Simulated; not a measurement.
Single-point calculation of TiAl

TiAl (2 atoms in the cell), computed with DFT PBEsol, scalar-relativistic, plane waves, PAW, no spin polarisation.

The structure derives from an entry of the Crystallography Open Database. It belongs to a series of runs on one base structure; here: atom 1 (Ti) moved by (-0.150, -0.300) A along [1 1 0] and z. Figures and captions count atoms from 1; the log counts them from 0 in places.

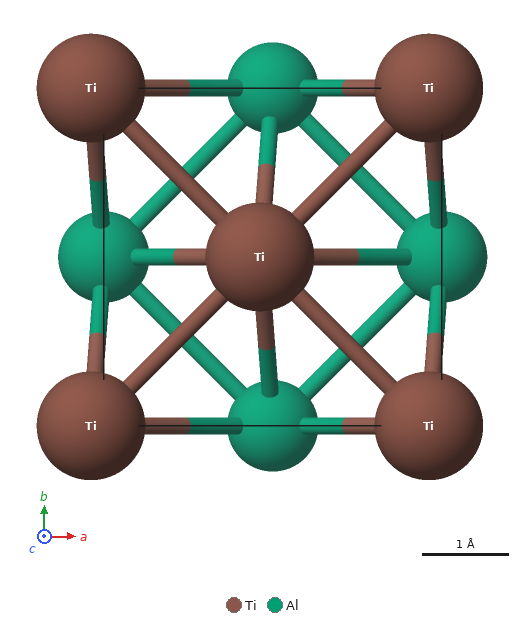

The structure as given in the input (ball-and-stick view of the cell 2 times as large as that of the calculation, set on its symmetry axes, along the c axis). An atom can appear more than once, as a periodic image.

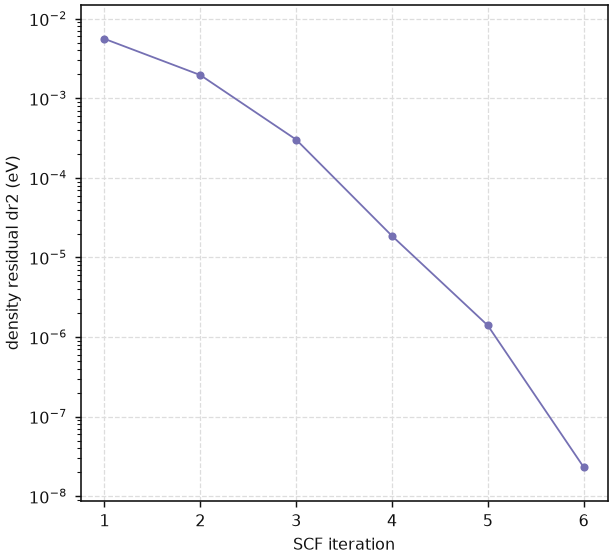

Convergence of the self-consistent field: density residual dr2 against the SCF iteration. The residual falls at every step.

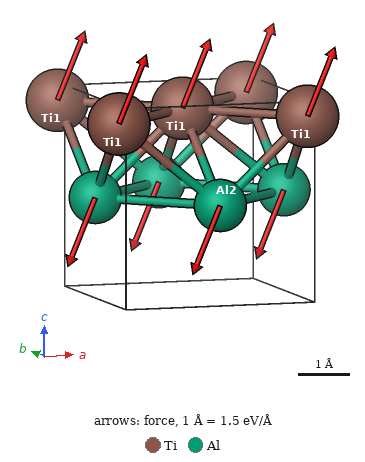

Forces on the atoms as red arrows (ball-and-stick view of the cell 2 times as large as that of the calculation, set on its symmetry axes, seen slightly off an axis; atoms are numbered from 1 in the order of the input). The largest act on Al2 (2.26 eV/Å); Ti1 (2.26 eV/Å). The geometry is not a stationary point of this energy.

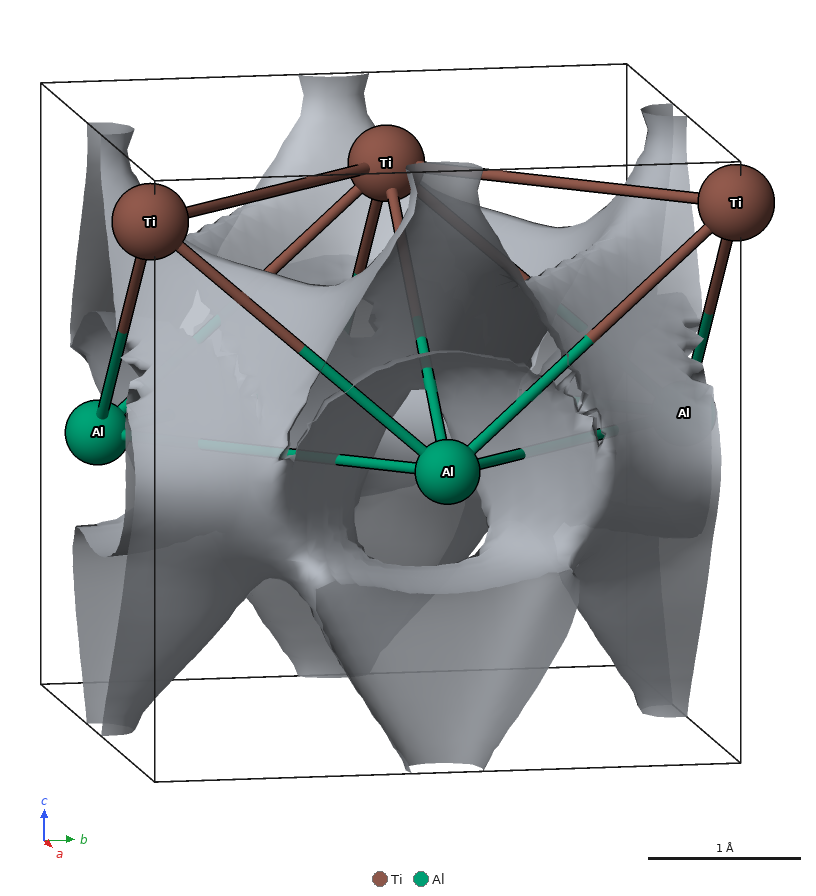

Isosurface of the electron localisation function at 0.55 (grey), seen slightly off an axis. Only the valence region is drawn (cores and ρ < 0.01 e/Å³ removed). Sticks mark near contacts. The outline is the cell set on symmetry axes. Profiles from the grid: Ti–Al (2.51 Å): the ELF is about 0.30 at the midpoint; no localised pair between them. Ti–Ti (2.80 Å): the ELF is about 0.30 at the midpoint (no shared electron pair). In a PAW calculation such maps are meaningful between the atoms, not at the nuclei.

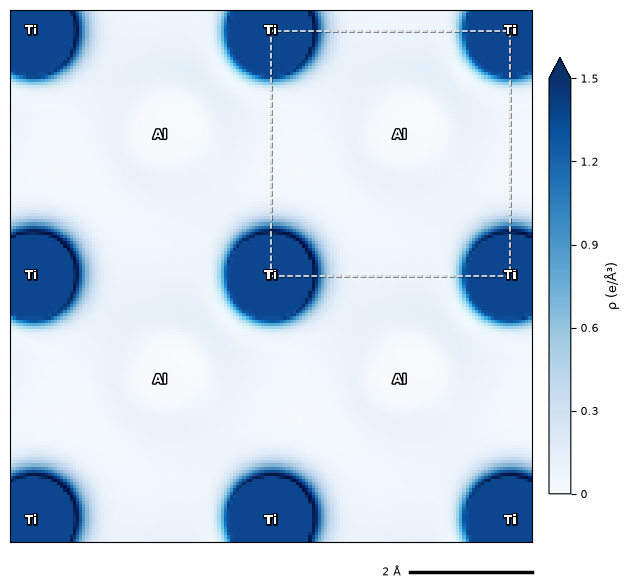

Valence pseudo-density on the (010) plane of the conventional cell. Atoms in the plane: Ti and Al. Ti–Al (2.51 Å): ρ at the midpoint is about 0.3 e/Å³. Ti–Al (2.73 Å): ρ is about 0.24 e/Å³ halfway. Away from the nuclei the density in this plane falls to 0.12 e/Å³ at its lowest.

These pictures come from the run below.

Input file:
```yaml
crystal:
  lattice:
    - [2.7951585984, 0.0, 0.0]
    - [0.0, 2.7951585984, 0.0]
    - [0.0, 0.0, 4.038740475]
  atoms:
    - { symbol: Ti, position: [-0.0379463324, -0.0379463324, -0.0742805837] }
    - { symbol: Al, position: [0.5, 0.5, 0.5] }
basis:
  ecutwfc: 420
kpoints:
  mp_grid: { grid: [22, 22, 16] }
hamiltonian:
  xc: pbesol
scf:
  occupations: { method: gaussian, width: 0.15 }
output:
  forces: true
  stress: true
  eigenvalues: true
  write_density: true
  write_potential: true
  elf: true
  volumetric_format: npy
```

Run as:
```bash
dft run input.yaml --threads 2 --pin off --max-ram 5120MiB --backend cpu --events-out ev --progress --plain --runs-dir out
```

Log:
```
Engine: dft, x86_64-unknown-linux-gnu
Pseudopotentials: kind: paw
Pseudopotential: Ti, paw, valence charge 12, recommended cutoff 420 eV (normal), Ti.paw
Pseudopotential: Al, paw, valence charge 3, recommended cutoff 420 eV (normal), Al.paw
Functional definition: PBEsol
  exchange = pbesol_x
  correlation = pbesol_c
Crystal: 2 atoms, lattice volume = 31.554 Å³
Basis set: ecut = 420 eV, 617 PW (Γ), exchange–correlation on 40×40×54 points (8 copies of the dense FFT grid, shifted against one another)
Bands: 12, of which v1, the nominal top of the filled ones, is band 8 counted from 1 (7 counted from 0)
Symmetry: 2 space group operations
Space group: Cm (ITA 8), of the structure as read, at distance tolerance 3.2e-5 Å
k-points: 2037 of 7744 (time reversal used)
Non-local potential: Ti, projectors of the file, l = 0: 3, l = 1: 2, l = 2: 3, l = 3: 1
Non-local potential: Al, projectors of the file, l = 0: 2, l = 1: 2, l = 2: 1
PAW form: soft (Blöchl's): semilocal exchange-correlation on the pseudo side does not see the compensation charge
PAW frozen core: Ti, regenerated for the run's functional, and the local potential with it (the file was generated under x = pbe(κ = 0.804, μ = 0.2195149727645171), c = pbe(β = 0.06672455060314922))
PAW frozen core: Al, regenerated for the run's functional, and the local potential with it (the file was generated under x = pbe(κ = 0.804, μ = 0.2195149727645171), c = pbe(β = 0.06672455060314922))
PAW one-centre angular grid: Ti, 590 points (default); XC on 64 Gauss nodes
PAW one-centre angular grid: Al, 110 points (default); XC on 64 Gauss nodes
Initial density: superposition of atomic densities (neutral atoms: chi_scale 0, normalization atom), corrected by the library's trained network
Initial wavefunctions: pseudopotential atomic-orbital guess
Functional: x = pbesol(κ = 0.804, μ = 0.12345679012345678), c = pbesol(β = 0.046)
SCF iter   1: F=—  HF=-2998.925476 eV  |F-HF|=—  |Δ(HF+E_count)|=         —  Δρ=4.83e-3  dr2=5.59e-3  ethr=1.77e-3  ⟨swp⟩=4.9  Hψ=122217  notcnv=0
preconditioner: auto → none  [metal: Δε(μ)=0.001 eV  Ē_g=5.446 eV  σ=0.150 eV  W_gap=0.00  n_scr=6 (ndim 8)  ℏωp=17.5 eV  f_vac=0.000  D(μ)=1.72/eV (n_scr^D=16)  sad-step TF]
SCF iter   2: F=—  HF=-2998.924091 eV  |F-HF|=—  |Δ(HF+E_count)|=   1.39e-3  Δρ=2.40e-3  dr2=1.96e-3  ethr=3.73e-5  ⟨swp⟩=1.1  Hψ=41224  notcnv=0
SCF iter   3: F=—  HF=-2998.923709 eV  |F-HF|=—  |Δ(HF+E_count)|=   3.82e-4  Δρ=5.96e-4  dr2=3.03e-4  ethr=1.31e-5  ⟨swp⟩=2.0  Hψ=31495  notcnv=0
SCF iter   4: F=—  HF=-2998.923622 eV  |F-HF|=—  |Δ(HF+E_count)|=   8.65e-5  Δρ=2.13e-4  dr2=1.87e-5  ethr=2.02e-6  ⟨swp⟩=2.0  Hψ=31267  notcnv=0
SCF iter   5: F=—  HF=-2998.923675 eV  |F-HF|=—  |Δ(HF+E_count)|=   5.24e-5  Δρ=6.13e-5  dr2=1.40e-6  ethr=1.25e-7  ⟨swp⟩=2.2  Hψ=31359  notcnv=0
SCF iter   6: F=-2998.923675 eV  HF=-2998.923675 eV  |F-HF|=3.69e-9  |Δ(HF+E_count)|=   1.51e-7  Δρ=1.15e-5  dr2=2.33e-8  ethr=6.67e-10  ⟨swp⟩=5.6  Hψ=125253  notcnv=0
SCF 1 converged in 6 iterations: F = -2998.923675 eV  dr2 = 2.33e-8
  greatest PAW one-centre occupation: 0.999 electrons in one spin orbital (limit 2), on the Ti atom at site 0 (counted from 0), in its partial waves of l = 0
SCF converged after 6 iterations
Free energy (F): -2998.923675 eV
Harris-Foulkes:  -2998.923675 eV  (|F-HF|=3.69e-9)
Internal energy: -2998.904251 eV  (E = F + TS)
E sigma→0 (E₀):  -2998.913963 eV
Entropy (-TS):   -0.019423 eV (-9.712 meV/atom)
Fermi energy:    11.229114 eV
--- Per-component energies (eV) ---
  E_band       = -159.260273
  E_kinetic    = 298.770435
  E_local      = -1079.183685  (includes V_loc(G=0)·N_el)
  E_nonlocal   = 21.062567
  E_hartree    = 463.906943
  E_xc         = -137.338996
  E_vxc        = -152.257639  (∫ρ·V_xc dr)
  E_paw        = -1478.265614  (= ΣΔE_a)
  E_vpaw       = -175.463976  (= ΣTr[D̂ρ^β])
  E_aug_tail   = 0.000116  (compensation charges beyond the density's cutoff)
  E_ewald      = -1088.014540
  E_core_change = 0.158523  (= ΣΔE_core)
  E_smearing   = -0.019423  (= −TS)
  E_closure    = -0.000000  (closes the sum)
  Σ components = -2998.923675   (vs F -2998.923675, Δ=0.00e0)
--- Forces (eV/Å), atoms counted from 1 ---
  atom   1  Ti     0.62056430     0.62056430     2.08256048
  atom   2  Al    -0.62055983    -0.62055983    -2.08256539
  max |Σ_I F_I| component: 4.92e-6 eV/Å
--- Stress (GPa, compression-positive) ---
        4.803406       0.558708       2.943966
        0.558708       4.803406       2.943966
        2.943966       2.943966       5.698795
  P = ⅓ Tr σ = 5.1019 GPa (51.019 kbar)
--- Band table (eV; the first three rows and the last of 2037) ---
  k-point 0: bands = ["-45.0209", "-21.5354", "-21.0821", "-21.0804", "2.1279", "9.0677", "10.2702", "11.2187", "13.4179", "13.4285", "14.6218", "17.4707"]
  k-point 1: bands = ["-45.0209", "-21.5361", "-21.0821", "-21.0804", "2.1644", "8.9353", "10.2761", "11.2621", "13.4025", "13.4135", "14.6223", "17.6019"]
  k-point 2: bands = ["-45.0208", "-21.5383", "-21.0821", "-21.0803", "2.2726", "8.5826", "10.2930", "11.3658", "13.3600", "13.3715", "14.6236", "17.9726"]
  k-point 2036: bands = ["-44.8874", "-21.5426", "-21.5405", "-21.4186", "8.4196", "8.8685", "8.8843", "13.1618", "13.2927", "14.2889", "15.4893", "15.5241"]
```

Results in brief:

| quantity | value |
| --- | --- |
| outcome | converged |
| space group (tolerance 0.01 Å) | Cm (8) |
| electrons treated | 15 |
| free energy | −2998.9237 eV |
| Fermi energy | 11.229 eV |
| gap on the k-point mesh | none (metallic) |
| pressure | 5.10 GPa |
| largest force (length of the vector) | 2.260 eV/Å |
| hardware | 2 threads of Intel Xeon @ 2.50GHz (Skylake/Cascade Lake), 192 GiB of memory available, shared host |
| wall time | 52 s (CPU time 1.7 min) |
| peak memory | 1.2 GiB |

Notes:

The cell is under a pressure of 5.1 GPa at this level, so it is not at its volume of zero pressure.
